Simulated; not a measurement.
## Run report: K4CS2Cl4, single-point calculation (part 1 of 2)

K4CS2Cl4 (slab, 22 atoms in the cell), computed with DFT PBE+D3(BJ), scalar-relativistic, plane waves, PAW, no spin polarisation.

The structure derives from an entry of the Crystallography Open Database. It belongs to a series of runs on one base structure; here: the whole at its places in the relaxed adsorbed structure. Figures and captions count atoms from 1; the log counts them from 0 in places.

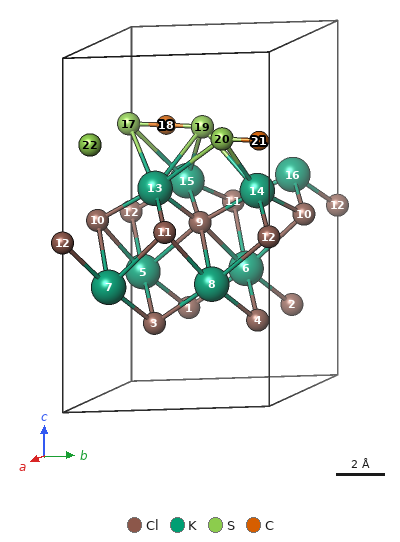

The input geometry (ball-and-stick view of the cell of the calculation, with the vacuum cut short, seen slightly off an axis; atoms are numbered from 1 in the order of the input).

Summary

- outcome: converged
- electrons treated: 160
- free energy: −25073.4737 eV
- work function, top face: 3.50 eV
- work function, bottom face: 8.58 eV
- Fermi energy: −2.522 eV
- gap on the k-point mesh: none (metallic)
- work function (upper face): 3.50 eV
- largest force (length of the vector): 0.777 eV/Å
- hardware: 4 threads of Intel Xeon (Granite Rapids), 16 GiB of memory available, shared host
- wall time: 12 s (CPU time 44 s)
- peak memory: 3.7 GiB

Input
```yaml
crystal:
  lattice:
    - [8.8578477482, 0.0, 0.0]
    - [-4.4289238741, 7.6711211728, 0.0]
    - [0.0, 0.0, 25.1935018006]
  atoms:
    - { symbol: Cl, position: [0.1666666667, 0.3333333333, 0.3175422005] }
    - { symbol: Cl, position: [0.1666666667, 0.8333333333, 0.3175422005] }
    - { symbol: Cl, position: [0.6666666667, 0.3333333333, 0.3175422005] }
    - { symbol: Cl, position: [0.6666666667, 0.8333333333, 0.3175422005] }
    - { symbol: K, position: [0.3333333333, 0.1666666667, 0.3893107309] }
    - { symbol: K, position: [0.3333333333, 0.6666666667, 0.3893107309] }
    - { symbol: K, position: [0.8333333333, 0.1666666667, 0.3893107309] }
    - { symbol: K, position: [0.8333333333, 0.6666666667, 0.3893107309] }
    - { symbol: Cl, position: [0.5103010423, 0.5026211389, 0.4783834562] }
    - { symbol: Cl, position: [0.4972107155, 0.0013051284, 0.4865220386] }
    - { symbol: Cl, position: [-0.0112243369, 0.4902776605, 0.4871481572] }
    - { symbol: Cl, position: [-0.0036876008, -0.0025873071, 0.4748802162] }
    - { symbol: K, position: [0.6565288748, 0.3331337325, 0.545746799] }
    - { symbol: K, position: [0.6724242136, 0.8339147926, 0.537528226] }
    - { symbol: K, position: [0.1742668415, 0.3272996295, 0.5331159789] }
    - { symbol: K, position: [0.1535944663, 0.8332777762, 0.5370463741] }
    - { symbol: S, position: [0.3243352129, 0.0948043053, 0.6402265484] }
    - { symbol: C, position: [0.3654281688, 0.2906057135, 0.6382843701] }
    - { symbol: S, position: [0.4613657835, 0.4977152095, 0.6379552675] }
    - { symbol: S, position: [0.8627093301, 0.7264727219, 0.6364402739] }
    - { symbol: C, position: [0.9468498378, 0.9340523326, 0.6357454473] }
    - { symbol: S, position: [0.9444863634, 1.1132740157, 0.6371370069] }
basis:
  ecutwfc: 420
kpoints:
  mp_grid: { grid: [2, 2, 1] }
hamiltonian:
  xc: pbe
  dispersion: d3bj
scf:
  occupations: { method: gaussian, width: 0.05 }
output:
  forces: true
  eigenvalues: true
  write_density: true
  volumetric_format: npy
efield:
  axis: 3
  dipole_correction: true
  ramp_width: 0.04
```

Run as:
```bash
dft run input.yaml --threads 4 --pin off --max-ram 12288MiB --backend cpu --events-out ev --progress --plain --runs-dir out
```

Output
```
Engine: dft, x86_64-unknown-linux-gnu
Pseudopotentials: kind: paw
Pseudopotential: Cl, paw, valence charge 7, recommended cutoff 420 eV (normal), Cl.paw
Pseudopotential: K, paw, valence charge 9, recommended cutoff 420 eV (normal), K.paw
Pseudopotential: S, paw, valence charge 6, recommended cutoff 420 eV (normal), S.paw
Pseudopotential: C, paw, valence charge 4, recommended cutoff 420 eV (normal), C.paw
Functional definition: PBE
  parameter kappa = 0.804
  parameter beta = 0.06672455060314922
  exchange = pbe_x(kappa = kappa, mu = beta*pi^2/3)
  correlation = pbe_c(beta = beta)
Crystal: 22 atoms, lattice volume = 1711.889 Å³
Basis set: ecut = 420 eV, 33451 PW (Γ), exchange–correlation on 120×120×360 points (8 copies of the dense FFT grid, shifted against one another)
Bands: 102, of which v1, the nominal top of the filled ones, is band 80 counted from 1 (79 counted from 0)
Symmetry: 1 space group operations
Space group: P1 (ITA 1), of the structure as read, at distance tolerance 1.2e-4 Å
k-points: 4
Non-local potential: Cl, projectors of the file, l = 0: 2, l = 1: 2, l = 2: 2
Non-local potential: K, projectors of the file, l = 0: 3, l = 1: 2, l = 2: 2
Non-local potential: S, projectors of the file, l = 0: 2, l = 1: 2, l = 2: 2
Non-local potential: C, projectors of the file, l = 0: 2, l = 1: 2, l = 2: 1
PAW form: soft (Blöchl's): semilocal exchange-correlation on the pseudo side does not see the compensation charge
PAW one-centre angular grid: Cl, 110 points (default); XC on 64 Gauss nodes
PAW one-centre angular grid: K, 110 points (default); XC on 64 Gauss nodes
PAW one-centre angular grid: S, 110 points (default); XC on 64 Gauss nodes
PAW one-centre angular grid: C, 110 points (default); XC on 64 Gauss nodes
Initial density: superposition of atomic densities (neutral atoms: chi_scale 0, normalization atom), corrected by the library's trained network
Initial wavefunctions: pseudopotential atomic-orbital guess
Functional: x = pbe(κ = 0.804, μ = 0.2195149727645171), c = pbe(β = 0.06672455060314922)
SCF iter   1: F=—  HF=-25073.859132 eV  |F-HF|=—  |Δ(HF+E_count)|=         —  Δρ=6.34e-3  dr2=9.45e0  ethr=1.77e-3  p=1.425 e·Å  D=1.51e-1 V/Å  ΔV_dip=-3.79 eV  dr2_dipole=4.42e0  V_vac-E_F(+/−)=4.65/8.44 eV  ⟨swp⟩=10.0  Hψ=2238  notcnv=0  defer=34
efield: sawtooth ramp at fractional position 0.9589 (placed from the atoms, in the widest stretch of the axis that holds none; the zero of the levels goes with the place), width 0.0400; the density the first Hamiltonian is built on has a dipole p = 1.425 e·Å; the dipole correction subtracts the counter field D = 1.51e-1 V/Å, which shifts the + side's vacuum level by -3.79 eV against the − side's; the planar-averaged density in the ramp window peaks in size at 1.5e-6 e/Å³
preconditioner: auto → Resta (q_TF=auto, 1.838 Å⁻¹)  ε∞=1.8  [insulator: Δε(μ)=0.253 eV  Ē_g=12.008 eV  σ=0.050 eV  W_gap=1.00  n_scr=188 (ndim 8)  ℏωp=10.7 eV  f_vac=0.582  D(μ)=0.03/eV (n_scr^D=0)  ε∞_Penn≈1.8  vacuum switching on, ρ_ref=1.0e-2 e/Å³]
SCF iter   2: F=—  HF=-25153.224452 eV  |F-HF|=—  |Δ(HF+E_count)|=    7.94e1  Δρ=9.92e-2  dr2=3.41e3  ethr=1.77e-3  p=4.291 e·Å  D=4.54e-1 V/Å  ΔV_dip=-11.43 eV  dr2_dipole=2.27e3  V_vac-E_F(+/−)=-1.30/10.13 eV  ⟨swp⟩=10.2  Hψ=1288  notcnv=0  defer=67  recentre
preconditioner: auto → LDOS  [metal: Δε(μ)=0.023 eV  Ē_g=8.703 eV  σ=0.050 eV  W_gap=0.24  n_scr=188 (ndim 8)  ℏωp=9.0 eV  f_vac=0.583  D(μ)=18.20/eV (n_scr^D=64)  β→1.0]
SCF iter   3: F=—  HF=-25073.668889 eV  |F-HF|=—  |Δ(HF+E_count)|=    7.96e1  Δρ=5.12e-3  dr2=7.03e0  ethr=1.77e-3  p=1.464 e·Å  D=1.55e-1 V/Å  ΔV_dip=-3.90 eV  dr2_dipole=3.40e0  V_vac-E_F(+/−)=4.60/8.49 eV  ⟨swp⟩=4.2  Hψ=831  notcnv=0  defer=63
SCF iter   4: F=—  HF=-25073.548413 eV  |F-HF|=—  |Δ(HF+E_count)|=   1.20e-1  Δρ=3.04e-3  dr2=1.85e-1  ethr=1.77e-3  p=1.497 e·Å  D=1.58e-1 V/Å  ΔV_dip=-3.99 eV  dr2_dipole=4.47e-2  V_vac-E_F(+/−)=4.57/8.56 eV  ⟨swp⟩=1.0  Hψ=472  notcnv=0  defer=63
SCF iter   5: F=—  HF=-25073.527580 eV  |F-HF|=—  |Δ(HF+E_count)|=   2.08e-2  Δρ=2.28e-3  dr2=1.23e-1  ethr=1.16e-4  p=1.521 e·Å  D=1.61e-1 V/Å  ΔV_dip=-4.05 eV  dr2_dipole=4.29e-2  V_vac-E_F(+/−)=4.52/8.57 eV  ⟨swp⟩=1.2  Hψ=473  notcnv=0  defer=68
SCF iter   6: F=—  HF=-25073.509040 eV  |F-HF|=—  |Δ(HF+E_count)|=   1.85e-2  Δρ=8.04e-4  dr2=1.16e-1  ethr=7.67e-5  p=1.645 e·Å  D=1.74e-1 V/Å  ΔV_dip=-4.38 eV  dr2_dipole=5.76e-2  V_vac-E_F(+/−)=4.20/8.58 eV  ⟨swp⟩=2.0  Hψ=648  notcnv=0  defer=68
SCF iter   7: F=—  HF=-25073.506665 eV  |F-HF|=—  |Δ(HF+E_count)|=   2.37e-3  Δρ=8.10e-4  dr2=1.23e-1  ethr=7.27e-5  p=1.680 e·Å  D=1.78e-1 V/Å  ΔV_dip=-4.47 eV  dr2_dipole=5.65e-2  V_vac-E_F(+/−)=4.11/8.59 eV  ⟨swp⟩=1.5  Hψ=344  notcnv=0  defer=68
SCF iter   8: F=—  HF=-25073.498659 eV  |F-HF|=—  |Δ(HF+E_count)|=   8.01e-3  Δρ=4.06e-4  dr2=4.52e-2  ethr=7.27e-5  p=1.696 e·Å  D=1.79e-1 V/Å  ΔV_dip=-4.52 eV  dr2_dipole=2.43e-2  V_vac-E_F(+/−)=4.06/8.58 eV  ⟨swp⟩=1.0  Hψ=340  notcnv=0  defer=68
SCF iter   9: F=—  HF=-25073.493846 eV  |F-HF|=—  |Δ(HF+E_count)|=   4.81e-3  Δρ=3.99e-4  dr2=3.77e-2  ethr=2.83e-5  p=1.708 e·Å  D=1.80e-1 V/Å  ΔV_dip=-4.55 eV  dr2_dipole=2.16e-2  V_vac-E_F(+/−)=4.03/8.58 eV  ⟨swp⟩=1.0  Hψ=472  notcnv=0  defer=68
SCF iter  10: F=—  HF=-25073.491867 eV  |F-HF|=—  |Δ(HF+E_count)|=   1.98e-3  Δρ=4.92e-4  dr2=3.62e-2  ethr=2.35e-5  p=1.764 e·Å  D=1.86e-1 V/Å  ΔV_dip=-4.70 eV  dr2_dipole=1.53e-2  V_vac-E_F(+/−)=3.88/8.58 eV  ⟨swp⟩=1.0  Hψ=340  notcnv=0  defer=68
SCF iter  11: F=—  HF=-25073.488709 eV  |F-HF|=—  |Δ(HF+E_count)|=   3.16e-3  Δρ=4.82e-4  dr2=3.26e-2  ethr=2.26e-5  p=1.781 e·Å  D=1.88e-1 V/Å  ΔV_dip=-4.74 eV  dr2_dipole=1.39e-2  V_vac-E_F(+/−)=3.84/8.58 eV  ⟨swp⟩=1.2  Hψ=341  notcnv=0  defer=68
SCF iter  12: F=—  HF=-25073.480374 eV  |F-HF|=—  |Δ(HF+E_count)|=   8.33e-3  Δρ=3.46e-4  dr2=1.78e-2  ethr=2.04e-5  p=1.829 e·Å  D=1.93e-1 V/Å  ΔV_dip=-4.87 eV  dr2_dipole=8.24e-3  V_vac-E_F(+/−)=3.71/8.58 eV  ⟨swp⟩=1.8  Hψ=343  notcnv=0  defer=68
SCF iter  13: F=—  HF=-25073.475458 eV  |F-HF|=—  |Δ(HF+E_count)|=   4.92e-3  Δρ=2.95e-4  dr2=9.99e-3  ethr=1.11e-5  p=1.879 e·Å  D=1.99e-1 V/Å  ΔV_dip=-5.00 eV  dr2_dipole=4.00e-3  V_vac-E_F(+/−)=3.57/8.57 eV  ⟨swp⟩=1.0  Hψ=472  notcnv=0  defer=68
SCF iter  14: F=—  HF=-25073.474005 eV  |F-HF|=—  |Δ(HF+E_count)|=   1.45e-3  Δρ=2.49e-4  dr2=5.10e-3  ethr=6.24e-6  p=1.896 e·Å  D=2.00e-1 V/Å  ΔV_dip=-5.05 eV  dr2_dipole=1.81e-3  V_vac-E_F(+/−)=3.52/8.57 eV  ⟨swp⟩=2.0  Hψ=396  notcnv=0  defer=68
SCF iter  15: F=—  HF=-25073.480480 eV  |F-HF|=—  |Δ(HF+E_count)|=   6.47e-3  Δρ=1.86e-3  dr2=5.62e-1  ethr=3.19e-6  p=1.928 e·Å  D=2.04e-1 V/Å  ΔV_dip=-5.13 eV  dr2_dipole=2.59e-1  V_vac-E_F(+/−)=3.45/8.58 eV  ⟨swp⟩=2.0  Hψ=557  notcnv=0  defer=68  recentre
SCF iter  16: F=—  HF=-25073.473985 eV  |F-HF|=—  |Δ(HF+E_count)|=   6.49e-3  Δρ=4.03e-4  dr2=2.43e-2  ethr=3.19e-6  p=1.911 e·Å  D=2.02e-1 V/Å  ΔV_dip=-5.09 eV  dr2_dipole=1.07e-2  V_vac-E_F(+/−)=3.49/8.58 eV  ⟨swp⟩=1.0  Hψ=340  notcnv=0  defer=68
SCF iter  17: F=—  HF=-25073.473595 eV  |F-HF|=—  |Δ(HF+E_count)|=   3.90e-4  Δρ=1.87e-4  dr2=5.51e-3  ethr=3.19e-6  p=1.910 e·Å  D=2.02e-1 V/Å  ΔV_dip=-5.09 eV  dr2_dipole=2.45e-3  V_vac-E_F(+/−)=3.49/8.58 eV  ⟨swp⟩=1.0  Hψ=340  notcnv=0  defer=68
SCF iter  18: F=—  HF=-25073.473548 eV  |F-HF|=—  |Δ(HF+E_count)|=   4.72e-5  Δρ=1.10e-4  dr2=1.82e-3  ethr=3.19e-6  p=1.901 e·Å  D=2.01e-1 V/Å  ΔV_dip=-5.06 eV  dr2_dipole=8.03e-4  V_vac-E_F(+/−)=3.51/8.58 eV  ⟨swp⟩=1.0  Hψ=340  notcnv=0  defer=68
SCF iter  19: F=—  HF=-25073.473588 eV  |F-HF|=—  |Δ(HF+E_count)|=   4.00e-5  Δρ=1.17e-4  dr2=2.33e-3  ethr=1.14e-6  p=1.900 e·Å  D=2.01e-1 V/Å  ΔV_dip=-5.06 eV  dr2_dipole=1.07e-3  V_vac-E_F(+/−)=3.52/8.58 eV  ⟨swp⟩=1.0  Hψ=340  notcnv=0  defer=68
SCF iter  20: F=—  HF=-25073.473504 eV  |F-HF|=—  |Δ(HF+E_count)|=   8.38e-5  Δρ=8.81e-5  dr2=1.26e-3  ethr=1.14e-6  p=1.902 e·Å  D=2.01e-1 V/Å  ΔV_dip=-5.07 eV  dr2_dipole=5.81e-4  V_vac-E_F(+/−)=3.51/8.58 eV  ⟨swp⟩=1.0  Hψ=340  notcnv=0  defer=68
SCF iter  21: F=—  HF=-25073.473474 eV  |F-HF|=—  |Δ(HF+E_count)|=   3.00e-5  Δρ=6.96e-5  dr2=8.18e-4  ethr=7.90e-7  p=1.903 e·Å  D=2.01e-1 V/Å  ΔV_dip=-5.07 eV  dr2_dipole=3.77e-4  V_vac-E_F(+/−)=3.51/8.58 eV  ⟨swp⟩=1.0  Hψ=340  notcnv=0  defer=68
SCF iter  22: F=—  HF=-25073.473428 eV  |F-HF|=—  |Δ(HF+E_count)|=   4.60e-5  Δρ=9.27e-6  dr2=1.26e-5  ethr=5.11e-7  p=1.906 e·Å  D=2.01e-1 V/Å  ΔV_dip=-5.07 eV  dr2_dipole=5.74e-6  V_vac-E_F(+/−)=3.50/8.58 eV  ⟨swp⟩=1.0  Hψ=340  notcnv=0  defer=68
SCF iter  23: F=—  HF=-25073.473713 eV  |F-HF|=—  |Δ(HF+E_count)|=   2.85e-4  Δρ=6.32e-6  dr2=5.88e-6  ethr=7.87e-9  p=1.906 e·Å  D=2.01e-1 V/Å  ΔV_dip=-5.08 eV  dr2_dipole=2.57e-6  V_vac-E_F(+/−)=3.50/8.58 eV  ⟨swp⟩=1.5  Hψ=402  notcnv=0  defer=68
SCF iter  24: F=—  HF=-25073.473713 eV  |F-HF|=—  |Δ(HF+E_count)|=   1.54e-7  Δρ=3.20e-6  dr2=1.50e-6  ethr=3.67e-9  p=1.906 e·Å  D=2.01e-1 V/Å  ΔV_dip=-5.08 eV  dr2_dipole=6.52e-7  V_vac-E_F(+/−)=3.50/8.58 eV  ⟨swp⟩=1.2  Hψ=341  notcnv=0  defer=68
SCF iter  25: F=-25073.473713 eV  HF=-25073.473713 eV  |F-HF|=4.06e-8  |Δ(HF+E_count)|=   6.01e-8  Δρ=1.12e-6  dr2=5.73e-8  ethr=6.25e-11  p=1.906 e·Å  D=2.01e-1 V/Å  ΔV_dip=-5.08 eV  dr2_dipole=1.40e-8  V_vac-E_F(+/−)=3.50/8.58 eV  ⟨swp⟩=20.8  Hψ=2864  notcnv=0
SCF 1 converged in 25 iterations: F = -25073.473713 eV  dr2 = 5.73e-8
  greatest PAW one-centre occupation: 0.988 electrons in one spin orbital (limit 2), on the K atom at site 14 (counted from 0), in its partial waves of l = 0
```

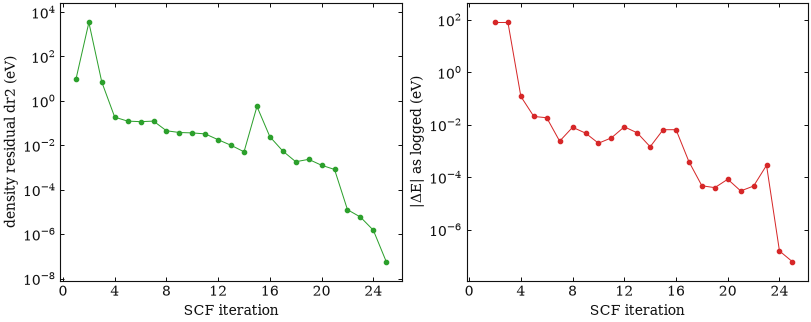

Convergence of the self-consistent field: density residual dr2 and size of the energy change against the SCF iteration. The residual falls unevenly and jumps up by a factor of two or more 2 times on the way down.
